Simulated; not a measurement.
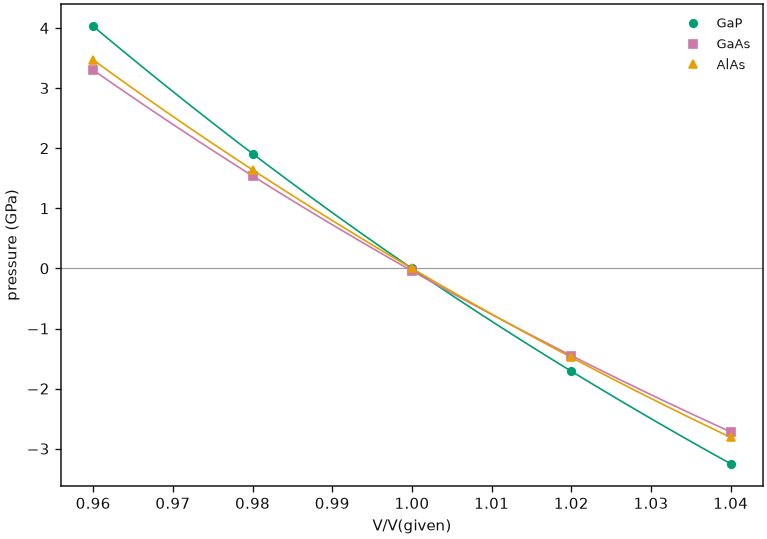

The plot gives the computed pressure against V/V(given), with one curve for each compound, for AlAs, GaAs and GaP (all in space group F-43m (No. 216)).

Calculation: plane-wave density functional theory, PAW datasets, Gaussian smearing 0.05 eV: equation of state, the given zero-pressure cell scaled in volume with shape and atoms relaxed (as far as symmetry leaves them free). Level: r2SCAN with D3(BJ)-ATM, no spin polarisation.

| setting | value |
| --- | --- |
| exact exchange fraction | 0 |
| fraction rule | fixed |
| exchange screening | 0 1/Å |
| wave cutoff | 500 eV |
| k mesh | 8×8×8 |

V(given) differs: GaP 20.04 Å³/atom, GaAs 22.50 Å³/atom, AlAs 22.64 Å³/atom.

For GaP: read off the course of the pressure.

Answer. It falls from 4.03 GPa at V/V(given) 0.96 to −3.25 GPa at 1.04, and changes sign near 1.00.

For GaAs: how does the pressure vary with V/V(given)?

Answer. It falls from 3.30 GPa at V/V(given) 0.96 to −2.72 GPa at 1.04, and changes sign near 1.00.

For AlAs: how does the pressure vary with V/V(given)?

Answer. It falls from 3.47 GPa at V/V(given) 0.96 to −2.81 GPa at 1.04, and changes sign near 1.00.

Cost: 15 of the runs behind this (inputs of 2 atoms) needed 1.2 to 2.4 s of wall time each (median 1.5 s), on 4 threads of Arm Neoverse V1. Launch command: `dft run input.yaml --threads 4 --pin off --max-ram 8192MiB --backend cpu --events-out ev --progress --plain --runs-dir out`. The hosts were shared, so the times are rough. The program was a development build.
